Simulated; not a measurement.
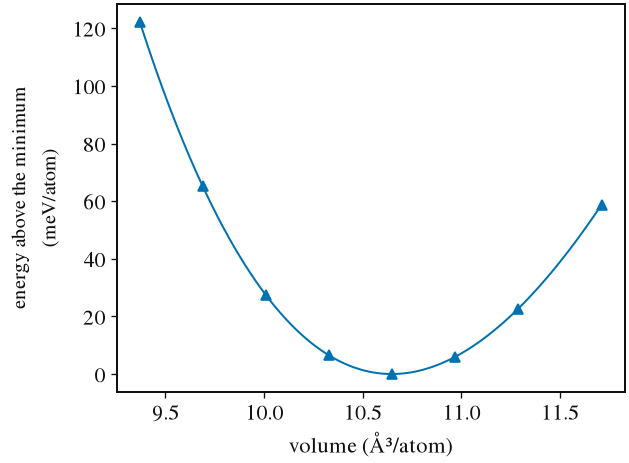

The plot gives the computed energy above the minimum against volume.

Method: third-order Birch-Murnaghan fit to density functional energies at scaled volumes of the given relaxed cell, shape and atoms relaxed at each volume (as far as symmetry leaves them free); energies count from the fitted minimum; plane waves with PAW datasets, Γ-centred k mesh. Level: r2SCAN, no spin polarisation.

Question: For which of these solids was it computed?
A. Al₃GaN₄, Pm (No. 6)
B. ZnSiP₂, I-42d (No. 122)
C. PIr₂, Fm-3m (No. 225)

Answer: A, Al₃GaN₄: energy above the minimum from 0.0 meV/atom to 122.3 meV/atom, V0 10.65 Å³/atom, B0 207 GPa. The others give: PIr₂, energy above the minimum from 0.0 meV/atom to 247.4 meV/atom, V0 14.23 Å³/atom, B0 301 GPa; ZnSiP₂, energy above the minimum from 0.0 meV/atom to 99.8 meV/atom, V0 18.92 Å³/atom, B0 93.5 GPa.

Time and hardware: 24 of the runs behind this (inputs of 3 to 8 atoms) needed 10 s to 2.5 min of wall time each (median 72 s), on 1 to 2 threads of various Arm Neoverse and Intel Xeon processors. The hosts were shared, and the program was a development build.
